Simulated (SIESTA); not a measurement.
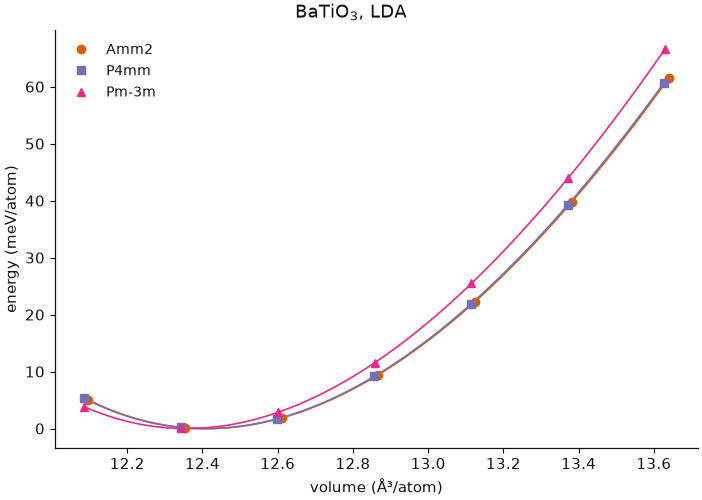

Computed with SIESTA 5.4.2: DFT in numerical atomic orbitals with pseudopotentials, no spin polarisation; energies at scaled volumes of the given cell, shape and fractions fixed, counted from the fit's minimum, third-order Birch-Murnaghan fit. Level: LDA.

k mesh 5×5×5; occupations Fermi–Dirac; smearing width 0.05 eV; potentials PseudoDojo 0.4 standard, converted to PSML, two zetas on semicore shells.

Energy against volume, with one curve for each structure, for BaTiO₃. Each energy curve has its own zero, so the curves don't rank the structures.

The fitted equilibrium volumes, smallest first, are Pm-3m 12.357, P4mm 12.408, Amm2 12.411 Å³/atom. The fitted bulk moduli, smallest first, are Amm2 193.0, P4mm 193.8, Pm-3m 197.3 GPa.

Limits of the calculation: mulliken charges of long orbitals; the atomic fractions, and in a volume scan the shape, are frozen while scaling, which makes layered, chain and framework solids too stiff.

Time and hardware: 3 timed runs behind this (LDA equation of state; inputs of 5 atoms) took 11 to 34 min of wall time each, on one thread of Arm Neoverse V2 or Intel Xeon at 2.5 GHz (Skylake/Cascade Lake). The hosts were shared with other jobs.
